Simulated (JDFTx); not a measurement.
## InSe: single-point calculation

- system: InSe (8 atoms in the cell)
- method: Kohn-Sham DFT of a periodic cell, GLLB-SC, PseudoDojo-SR-PBE-0.5-standard, no spin polarisation (JDFTx 1.7.0 (patched build))

The structure derives from an entry of the Crystallography Open Database.

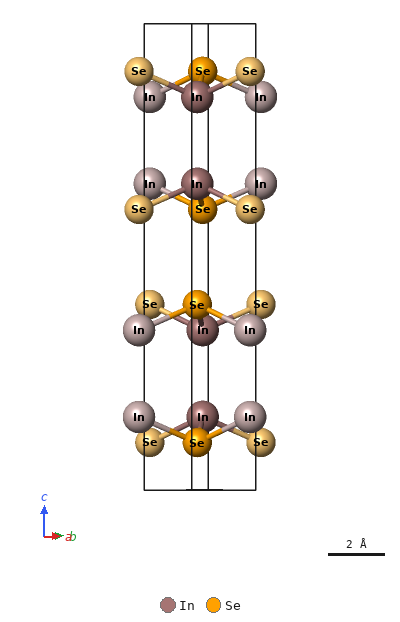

The structure as given in the input (ball-and-stick view of the cell of the calculation, seen at an oblique angle; neighbours outside the cell are drawn fainter). An atom can appear more than once, as a periodic image. Near neighbours in the periodic cell (some may lie outside the picture): In has 3 Se at 2.52 Å; Se has 3 In at 2.52 Å.

## The input
```
include InSe.lattice
coords-type Lattice
include InSe.ionpos

ion-species pseudo/In.upf
ion-species pseudo/Se.upf
elec-cutoff 43 344
elec-ex-corr orb-GLLBsc
kpoint-folding 3 3 1
elec-n-bands 71
electronic-SCF nIterations 100 energyDiffThreshold 1e-09 residualThreshold 1e-05
electronic-minimize nIterations 30 energyDiffThreshold 1e-7
converge-empty-states yes
forces-output-coords Cartesian

dump-name run.$VAR
dump End Ecomponents EigStats BandEigs Kpoints Forces
```

## File InSe.lattice
```
lattice \
    7.6533908047    -3.8266954024     0.0000000000 \
    0.0000000000     6.6280308619     0.0000000000 \
    0.0000000000     0.0000000000    31.9930632899
```

## File InSe.ionpos
```
ion In     0.6666666667     0.3333333333     0.8430000000 1
ion In     0.3333333333     0.6666666667     0.3430000000 1
ion In     0.6666666667     0.3333333333     0.6570000000 1
ion In     0.3333333333     0.6666666667     0.1570000000 1
ion Se     0.6666666667     0.3333333333     0.3980000000 1
ion Se     0.3333333333     0.6666666667     0.8980000000 1
ion Se     0.6666666667     0.3333333333     0.1020000000 1
ion Se     0.3333333333     0.6666666667     0.6020000000 1
```

Hardware: 1 thread of Intel Xeon (Sapphire Rapids), 16 GiB of memory available, shared host.

Launch command:
```bash
jdftx -c 1 -i InSe.in -o InSe.out
```

## What the program printed
```
*************** JDFTx 1.7.0 (patched build) ***************

Input parsed successfully to the following command list (including defaults):
[... the input with its defaults ...]

---------- Setting up symmetries ----------

Found 24 point-group symmetries of the bravais lattice
Found 24 space-group symmetries with basis
Applied RMS atom displacement 4.41869e-10 bohrs to make symmetries exact.

---------- Initializing the Grid ----------
R =
[      7.65339      -3.8267            0  ]
[            0      6.62803            0  ]
[            0            0      31.9931  ]
unit cell volume = 1622.91
G =
[   0.820968   0.473986         -0  ]
[          0   0.947972          0  ]
[          0         -0   0.196392  ]
Minimum fftbox size, Smin = [  64  64  268  ]
Chosen fftbox size, S = [  64  64  270  ]

---------- Initializing tighter grid for wavefunction operations ----------
R =
[      7.65339      -3.8267            0  ]
[            0      6.62803            0  ]
[            0            0      31.9931  ]
unit cell volume = 1622.91
G =
[   0.820968   0.473986         -0  ]
[          0   0.947972          0  ]
[          0         -0   0.196392  ]
Minimum fftbox size, Smin = [  48  48  192  ]
Chosen fftbox size, S = [  48  48  192  ]

---------- Exchange Correlation functional ----------
Initalized GLLB-sc GGA exchange potential.
Initalized PBEsol GGA correlation.

---------- Setting up pseudopotentials ----------
Width of ionic core gaussian charges (only for fluid interactions / plotting) set to 0

Reading pseudopotential file 'pseudo/In.upf':
  'In' pseudopotential, 'PBE' functional
  Generated using ONCVPSP code by D. R. Hamann
  13 valence electrons, 3 orbitals, 6 projectors, 1001 radial grid points, with lMax = 2
    4D    l: 2   occupation: 10.0   eigenvalue: -0.684392
    5S    l: 0   occupation:  2.0   eigenvalue: -0.301765
    5P    l: 1   occupation:  1.0   eigenvalue: -0.092561
  WARNING: Ignoring core density because that is not supported by the orbital-dependent functional.
  Core radius for overlap checks: 2.17 bohrs.

Reading pseudopotential file 'pseudo/Se.upf':
  'Se' pseudopotential, 'PBE' functional
  Generated using ONCVPSP code by D. R. Hamann
  16 valence electrons, 3 orbitals, 6 projectors, 1001 radial grid points, with lMax = 2
    3D    l: 2   occupation: 10.0   eigenvalue: -1.952304
    4S    l: 0   occupation:  2.0   eigenvalue: -0.635300
    4P    l: 1   occupation:  4.0   eigenvalue: -0.239292
  WARNING: Ignoring core density because that is not supported by the orbital-dependent functional.
  Core radius for overlap checks: 1.83 bohrs.

Initialized 2 species with 8 total atoms.

Folded 1 k-points by 3x3x1 to 9 k-points.

---------- Setting up k-points, bands, fillings ----------
Reduced to 3 k-points under symmetry.
Computing the number of bands and number of electrons
Calculating initial fillings.
nElectrons: 116.000000   nBands: 71   nStates: 3

----- Setting up reduced wavefunction bases (one per k-point) -----
average nbasis = 21855.222 , ideal nbasis = 21857.018

---------- Setting up ewald sum ----------
Optimum gaussian width for ewald sums = 3.315073 bohr.
Real space sum over 845 unit cells with max indices [  6  6  2  ]
Reciprocal space sum over 3993 terms with max indices [  5  5  16  ]

---------- Allocating electronic variables ----------
Initializing wave functions:  linear combination of atomic orbitals
Initializing semi-local functional for LCAO:
Initalized PBE GGA exchange.
Initalized PBE GGA correlation.
In pseudo-atom occupations:   s ( 2 )  p ( 1 )  d ( 10 )
Se pseudo-atom occupations:   s ( 2 )  p ( 4 )  d ( 10 )
	FillingsUpdate:  mu: +0.314485667  nElectrons: 116.000000
LCAOMinimize: Iter:   0  Etot: -650.0113102875442337  |grad|_K:  4.160e-03  alpha:  1.000e+00
	FillingsUpdate:  mu: +0.297000512  nElectrons: 116.000000
LCAOMinimize: Iter:   1  Etot: -650.0709154520469610  |grad|_K:  9.767e-04  alpha:  3.293e-01  linmin: -1.679e-01  cgtest:  6.402e-01
LCAOMinimize: Encountered beta<0, resetting CG.
	FillingsUpdate:  mu: +0.293911000  nElectrons: 116.000000
LCAOMinimize: Iter:   2  Etot: -650.0757786524256971  |grad|_K:  2.357e-04  alpha:  6.077e-01  linmin: -8.135e-02  cgtest:  3.887e-01
LCAOMinimize: Encountered beta<0, resetting CG.
	FillingsUpdate:  mu: +0.294573866  nElectrons: 116.000000
LCAOMinimize: Iter:   3  Etot: -650.0759684385095625  |grad|_K:  8.774e-05  alpha:  4.266e-01  linmin:  2.234e-04  cgtest: -4.007e-03
LCAOMinimize: None of the convergence criteria satisfied after 3 iterations.

-------- Electronic minimization -----------
Will mix electronic density at each iteration.
Turning off total energy convergence threshold for potential-only functionals.
SCF: Cycle:  0   Etot~: -649.645993122983555   dEtot~: -6.820e-01   |Residual|: 5.143e-01   |deigs|: 2.235e-02
SCF: Cycle:  1   Etot~: -649.690906601013012   dEtot~: -4.491e-02   |Residual|: 2.099e-01   |deigs|: 1.101e-02
SCF: Cycle:  2   Etot~: -649.650771954113679   dEtot~: +4.013e-02   |Residual|: 4.630e-02   |deigs|: 1.273e-02
SCF: Cycle:  3   Etot~: -649.663176958732038   dEtot~: -1.241e-02   |Residual|: 2.111e-02   |deigs|: 4.743e-03
SCF: Cycle:  4   Etot~: -649.659165576679015   dEtot~: +4.011e-03   |Residual|: 1.351e-02   |deigs|: 1.761e-03
SCF: Cycle:  5   Etot~: -649.663093338628755   dEtot~: -3.928e-03   |Residual|: 5.308e-03   |deigs|: 2.928e-03
SCF: Cycle:  6   Etot~: -649.663870859351618   dEtot~: -7.775e-04   |Residual|: 4.035e-03   |deigs|: 2.091e-03
SCF: Cycle:  7   Etot~: -649.664053169502495   dEtot~: -1.823e-04   |Residual|: 1.094e-03   |deigs|: 2.772e-04
SCF: Cycle:  8   Etot~: -649.663672624472497   dEtot~: +3.805e-04   |Residual|: 8.994e-04   |deigs|: 1.748e-04
SCF: Cycle:  9   Etot~: -649.663852654255379   dEtot~: -1.800e-04   |Residual|: 5.245e-04   |deigs|: 1.467e-04
SCF: Cycle: 10   Etot~: -649.663713016562724   dEtot~: +1.396e-04   |Residual|: 2.151e-04   |deigs|: 6.589e-05
SCF: Cycle: 11   Etot~: -649.663825397499522   dEtot~: -1.124e-04   |Residual|: 1.854e-04   |deigs|: 2.887e-05
SCF: Cycle: 12   Etot~: -649.663741164805970   dEtot~: +8.423e-05   |Residual|: 6.365e-05   |deigs|: 1.770e-05
SCF: Cycle: 13   Etot~: -649.663779439582186   dEtot~: -3.827e-05   |Residual|: 1.103e-04   |deigs|: 1.635e-05
SCF: Cycle: 14   Etot~: -649.663754324830734   dEtot~: +2.511e-05   |Residual|: 6.107e-05   |deigs|: 1.163e-05
SCF: Cycle: 15   Etot~: -649.663768647477355   dEtot~: -1.432e-05   |Residual|: 7.844e-05   |deigs|: 6.064e-06
SCF: Cycle: 16   Etot~: -649.663748914909547   dEtot~: +1.973e-05   |Residual|: 2.852e-05   |deigs|: 6.304e-06
SCF: Cycle: 17   Etot~: -649.663760822590234   dEtot~: -1.191e-05   |Residual|: 4.422e-05   |deigs|: 3.347e-06
SCF: Cycle: 18   Etot~: -649.663750331139909   dEtot~: +1.049e-05   |Residual|: 2.422e-05   |deigs|: 3.071e-06
SCF: Cycle: 19   Etot~: -649.663752164104153   dEtot~: -1.833e-06   |Residual|: 1.356e-05   |deigs|: 3.896e-06
SCF: Cycle: 20   Etot~: -649.663747130936940   dEtot~: +5.033e-06   |Residual|: 1.080e-05   |deigs|: 8.525e-07
SCF: Cycle: 21   Etot~: -649.663748454393726   dEtot~: -1.323e-06   |Residual|: 7.330e-06   |deigs|: 9.417e-07
SCF: Cycle: 22   Etot~: -649.663746541036289   dEtot~: +1.913e-06   |Residual|: 5.921e-06   |deigs|: 4.147e-07
SCF: Converged (|Residual|<1.000000e-05 for 2 iters).

Setting wave functions to eigenvectors of Hamiltonian
Converging empty states (this may take a while): |deigs|: 4.388e-06

# Ionic positions in lattice coordinates:
ion In   0.666666666666667   0.333333333333333   0.843000000000000 1
ion In   0.333333333333333   0.666666666666667   0.343000000000000 1
ion In   0.666666666666667   0.333333333333333   0.657000000000000 1
ion In   0.333333333333333   0.666666666666667   0.157000000000000 1
ion Se   0.666666666666667   0.333333333333333   0.398000000000000 1
ion Se   0.333333333333333   0.666666666666667   0.898000000000000 1
ion Se   0.666666666666667   0.333333333333333   0.102000000000000 1
ion Se   0.333333333333333   0.666666666666667   0.602000000000000 1

# Forces in Cartesian coordinates:
force In   0.000000000000000   0.000000000000000  -0.088132076321682 1
force In   0.000000000000000  -0.000000000000000  -0.088132076321682 1
force In   0.000000000000000   0.000000000000000   0.088132076321682 1
force In  -0.000000000000000  -0.000000000000000   0.088132076321682 1
force Se   0.000000000000000   0.000000000000000   0.099508299634120 1
force Se  -0.000000000000000  -0.000000000000000   0.099508299634124 1
force Se  -0.000000000000000  -0.000000000000000  -0.099508299634119 1
force Se  -0.000000000000000  -0.000000000000000  -0.099508299634120 1

# Energy components:
   Eewald =     -378.7451092710814464
       EH =      238.3487279542333113
     Eloc =     -639.6529356398676782
      Enl =     -260.5300030713636943
      Exc =      -74.9268913481470804
       KE =      465.8424648351904125
-------------------------------------
     Etot =     -649.6637465410362893

IonicMinimize: Iter:   0  Etot: -649.663746541036289  |grad|_K:  5.427e-02
IonicMinimize: None of the convergence criteria satisfied after 0 iterations.

#--- Lowdin population analysis ---
# oxidation-state In +0.312 +0.312 +0.312 +0.312
# oxidation-state Se -0.240 -0.240 -0.240 -0.240

Dumping 'run.eigStats' ...
	eMin: -1.435574 at state 1 ( [ +0.000000 +0.333333 +0.000000 ] spin 0 )
	HOMO: +0.237614 at state 0 ( [ +0.000000 +0.000000 +0.000000 ] spin 0 )
	mu  : +0.241237
	LUMO: +0.244860 at state 0 ( [ +0.000000 +0.000000 +0.000000 ] spin 0 )
	eMax: +0.496222 at state 1 ( [ +0.000000 +0.333333 +0.000000 ] spin 0 )
	HOMO-LUMO gap: +0.007246
	Optical gap  : +0.007246 at state 0 ( [ +0.000000 +0.000000 +0.000000 ] spin 0 )
Done!
```

## Summary

```json
{"quantity": "outcome", "value": "converged"}
{"quantity": "space group (tolerance 0.01 Å)", "value": "P6₃/mmc (194)"}
{"quantity": "electrons treated", "value": "116"}
{"quantity": "gap on the k-point mesh", "value": "0.20 eV"}
{"quantity": "wall time", "value": "4.8 min"}
{"quantity": "peak memory", "value": "0.57 GiB"}
```

## Notes

Notes on the run: WARNING: Ignoring core density because that is not supported by the orbital-dependent functional. Points of doubt noted for this run: coarse mesh; gap without discontinuity. The mesh needn't hold the band edges, so the true gap of this method can differ. The k-point mesh may be coarse for a cell of this size, so the results may not be converged.
